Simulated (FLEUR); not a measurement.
**SnS: 7 runs along one coordinate**

System: SnS (Fm-3m, 2 atoms in the cell).
Method: Kohn-Sham DFT of a periodic cell, PBEsol, all-electron, no spin polarisation (FLEUR MaX-R8.1 (later development tree)).

The 7 runs differ only in the geometry, by an even scaling of the cell at fixed fractional positions. The structure derives from an entry of the Crystallography Open Database.

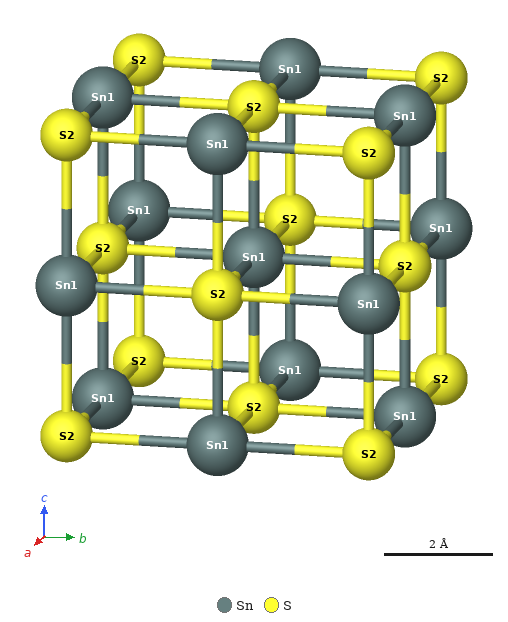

Figure 1. The structure of run 4 (ball-and-stick view of the cell 4 times as large as that of the calculation, set on its symmetry axes, seen slightly off an axis; atoms are numbered from 1 in the order of the input).

**Input of run 4**
```
<?xml version="1.0" encoding="UTF-8" standalone="no"?>
<fleurInput fleurInputVersion="0.39">
   <comment>
      SnS                                                                                                 
   </comment>
   <calculationSetup>
      <cutoffs Kmax="4.38" Gmax="13.6" GmaxXC="13.6" numbands="0"/>
      <scfLoop itmax="60" minDistance="0.00001" maxIterBroyd="15" imix="Anderson" alpha="0.05" precondParam="0.0" spinf="2.0" sdNocoIR="T"/>
      <coreElectrons ctail="T" frcor="F" kcrel="0" coretail_lmax="0"/>
      <xcFunctional name="PBEs" relativisticCorrections="F"/>
      <magnetism jspins="1"/>
      <soc l_soc="F" theta="0.0" phi="0.0" spav="F"/>
      <expertModes spex="0" secvar="F"/>
      <geometryOptimization l_f="F" forcealpha="1.0" forcemix="BFGS" epsdisp="0.00001" epsforce="0.00001"/>
      <ldaU l_linMix="F" mixParam="0.05" spinf="1.0"/>
   </calculationSetup>
   <cell>
      <bzIntegration valenceElectrons="28.0" mode="hist" fermiSmearingEnergy="0.00183747">
         <kPointListSelection listName="default-1"/>
         <!-- k-points included here -->
         <xi:include xmlns:xi="http://www.w3.org/2001/XInclude" href="kpts.xml"> </xi:include>
      </bzIntegration>
      <!-- symmetry operations included here -->
      <xi:include xmlns:xi="http://www.w3.org/2001/XInclude" href="sym.xml"> </xi:include>
      <bulkLattice scale="1.0">
         <bravaisMatrix>
            <row-1>    0.0000000000000000     5.4802057613399997     5.4802057613399997</row-1>
            <row-2>    5.4802057613399997     0.0000000000000000     5.4802057613399997</row-2>
            <row-3>    5.4802057613399997     5.4802057613399997     0.0000000000000000</row-3>
         </bravaisMatrix>
      </bulkLattice>
   </cell>
   <atomSpecies>
      <species name="Tin (Sn)" element="Sn" atomicNumber="50">
         <mtSphere radius="2.66" gridPoints="879" logIncrement="0.015"/>
         <atomicCutoffs lmax="10" lnonsphr="10"/>
         <electronConfig flipSpins="F">
            <coreConfig>(1s1/2) (2s1/2) (2p1/2) (2p3/2) (3s1/2) (3p1/2) (3p3/2) (3d3/2) (3d5/2)</coreConfig>
            <valenceConfig>(4s1/2) (4p1/2) (4p3/2) (5s1/2) (4d3/2) (4d5/2) (5p1/2) (5p3/2)</valenceConfig>
            <stateOccupation state="(5p1/2)" spinUp="0.333333" spinDown="0.333333"/>
            <stateOccupation state="(5p3/2)" spinUp="0.666667" spinDown="0.666667"/>
         </electronConfig>
         <energyParameters s="5" p="5" d="4" f="4"/>
         <lo type="SCLO" l="0" n="4" eDeriv="0"/>
         <lo type="SCLO" l="1" n="4" eDeriv="0"/>
         <lo type="SCLO" l="1" n="4" eDeriv="1"/>
         <lo type="SCLO" l="2" n="4" eDeriv="2"/>
         <lo type="SCLO" l="3" n="4" eDeriv="2"/>
      </species>
      <species name="Sulfur (S)" element="S" atomicNumber="16">
         <mtSphere radius="2.24" gridPoints="763" logIncrement="0.015"/>
         <atomicCutoffs lmax="9" lnonsphr="9"/>
         <electronConfig flipSpins="F">
            <coreConfig>(1s1/2) (2s1/2) (2p1/2) (2p3/2)</coreConfig>
            <valenceConfig>(3s1/2) (3p1/2) (3p3/2)</valenceConfig>
            <stateOccupation state="(3p1/2)" spinUp="0.666667" spinDown="0.666667"/>
            <stateOccupation state="(3p3/2)" spinUp="1.333333" spinDown="1.333333"/>
         </electronConfig>
         <energyParameters s="3" p="3" d="3" f="4"/>
         <lo type="SCLO" l="0" n="3" eDeriv="2"/>
         <lo type="SCLO" l="1" n="3" eDeriv="2"/>
         <lo type="SCLO" l="2" n="3" eDeriv="2"/>
         <lo type="SCLO" l="3" n="4" eDeriv="2"/>
      </species>
   </atomSpecies>
   <atomGroups>
      <atomGroup species="Tin (Sn)">
         <relPos label="                   1">1.000/2.000 1.000/2.000 1.000/2.000</relPos>
         <force calculate="T" relaxXYZ="TTT"/>
      </atomGroup>
      <atomGroup species="Sulfur (S)">
         <relPos label="                   2">.0000000000 .0000000000 .0000000000</relPos>
         <force calculate="T" relaxXYZ="TTT"/>
      </atomGroup>
   </atomGroups>
   <output dos="F" band="F" slice="F">
      <checks vchk="F" cdinf="F"/>
      <bandDOS minEnergy="-.5*Htr" maxEnergy="0.5*Htr" sigma="0.015" storeEVData="T"/>
      <vacuumDOS vacdos="F" integ="F" star="F" nstars="0" locx1="0.0" locy1="0.0" locx2="0.0" locy2="0.0" nstm="0" tworkf="0.0"/>
      <unfoldingBand unfoldBand="F" supercellX="1" supercellY="1" supercellZ="1"/>
      <plotting iplot="0" polar="F">
         <plot TwoD="T" vec1="  1.0  0.0  0.0" vec2="  0.0  1.0  0.0" vec3="  0.0  0.0  1.0" zero="  0.0  0.0  0.0" file="plot"/>
      </plotting>
      <chargeDensitySlicing numkpt="0" minEigenval="0.0" maxEigenval="0.0" nnne="0" pallst="F"/>
      <specialOutput eonly="F"/>
      <moessbauerParams electricFieldGradient="T" isomerShift="T" coreHyperfine="T" valenceHyperfine="T"/>
      <magneticCircularDichroism mcd="F" energyLo="-10.0" energyUp="0.0"/>
   </output>
  <!-- We include the file relax.xml here to enable relaxations (see documentation) -->
  <xi:include xmlns:xi="http://www.w3.org/2001/XInclude" href="relax.xml"> <xi:fallback/> </xi:include>
</fleurInput>
```

Command:
```bash
inpgen -f crystal.txt -profile fastHighL; fleur_MPI
```

Run 2 has the same physical settings and fractional positions; its lattice vectors (Å) are:
```
   0.000000    2.860806    2.860806
   2.860806    0.000000    2.860806
   2.860806    2.860806    0.000000
```

**Results, with one run withheld**

| run | volume per atom (Å³) | free energy per atom, from the lowest run given (meV) | gap on the mesh (eV) |
| --- | --- | --- | --- |
| 1 | 22.926 | 3.91 | 0.73 |
| 2 | 23.413 | ? | ? |
| 3 | 23.901 | 0.00 | 0.68 |
| 4 | 24.389 | 3.71 | 0.66 |
| 5 | 24.877 | 10.71 | 0.63 |
| 6 | 25.365 | 20.67 | 0.54 |
| 7 | 25.852 | 33.29 | 0.45 |

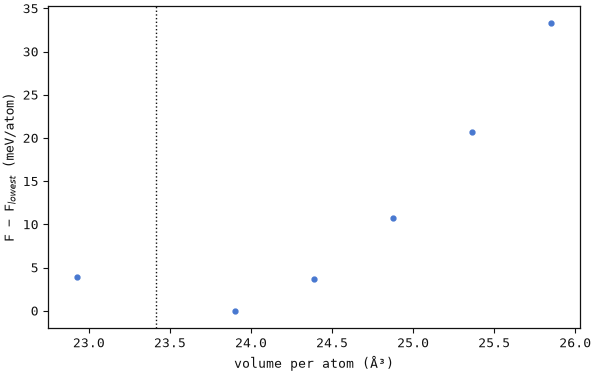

Figure 2. Free energy per atom of the runs given; the dotted line marks run 2.

Fit the runs given and predict run 2.

A cubic polynomial in V^(−2/3) (the Birch–Murnaghan form), fitted to the 6 runs given, misses them by under 0.01 meV per atom. With x = V^(−2/3) − 0.11848 Å⁻², it reads F = 5.2877 − 3997.6 x + 6.8896e+05 x² + 46441 x³ (meV per atom). At run 2 it gives −0.06 meV per atom, and the run itself gives −0.07. The fit has its minimum at 23.647 Å³ per atom, where V d²F/dV² gives 61.2 GPa: the bulk modulus at this level, since symmetry fixes the shape and the positions. The gap on the mesh goes, without turning, from 0.73 eV in run 1 to 0.45 eV in run 7; run 2 has 0.71 eV. These are gaps of this functional on this mesh, which can miss the band edges; they aren't the measured gap.

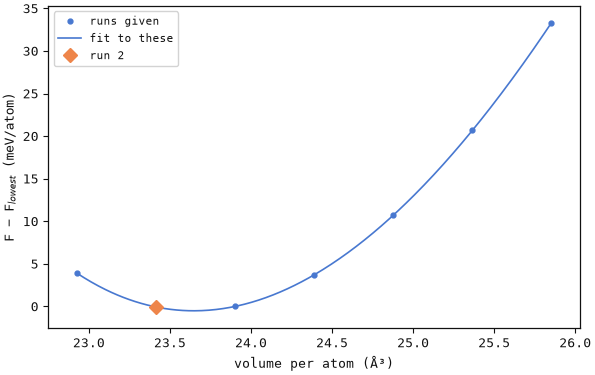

Figure 3. The fit and the withheld run.

**Output (run 2)**
```
Welcome to FLEUR        (www.flapw.de)
      MaX-Release 8.1          (www.max-centre.eu)

 ========== k-point set info ==========
 Selected k-point list: default-1
 k-point list type: mesh
 8 x 8 x 8
 Number of k points: 29

 ------------Calculation Setup---------------------------
 Number of MPI-tasks      :            1
 Number of PE/node        :            1
 Number of OMP-threads    :            1
 Most efficient MPI parallelization for:
           1          29
 Additional eigenvalue parallelization possible
 Number of basis functions:          534
 Approximate size of matrices (H+S) per k-point:         0.004 GB
 --------------------------------------------------------

 Iteration:     1   Distance:       6.26767568 me/bohr^3

 Iteration:     2   Distance:       5.55376294 me/bohr^3

 Iteration:     3   Distance:       2.49220523 me/bohr^3

 Iteration:     4   Distance:       1.23670783 me/bohr^3

 Iteration:     5   Distance:       0.48038348 me/bohr^3

 Iteration:     6   Distance:       0.15689115 me/bohr^3

 Iteration:     7   Distance:       0.12910844 me/bohr^3

 Iteration:     8   Distance:       0.01649575 me/bohr^3

 Iteration:     9   Distance:       0.00515321 me/bohr^3

 Iteration:    10   Distance:       0.00187821 me/bohr^3

 Iteration:    11   Distance:       0.00017841 me/bohr^3

 Iteration:    12   Distance:       0.00019253 me/bohr^3

 Iteration:    13   Distance:       0.00002064 me/bohr^3

 Iteration:    14   Distance:       0.00000130 me/bohr^3

 ********************************************************************
 Run finished successfully
 Stop message:
   all done
 ********************************************************************
```

Wall time of the runs with 2 atoms in the input: PBEsol single point, 32 s; PBEsol equation of state (6 runs), 33 to 36 s each. They ran on one thread of Intel Xeon 6975P-C (Granite Rapids). Each time covers all that its run computed. The hosts were shared with other jobs, which can slow a run.
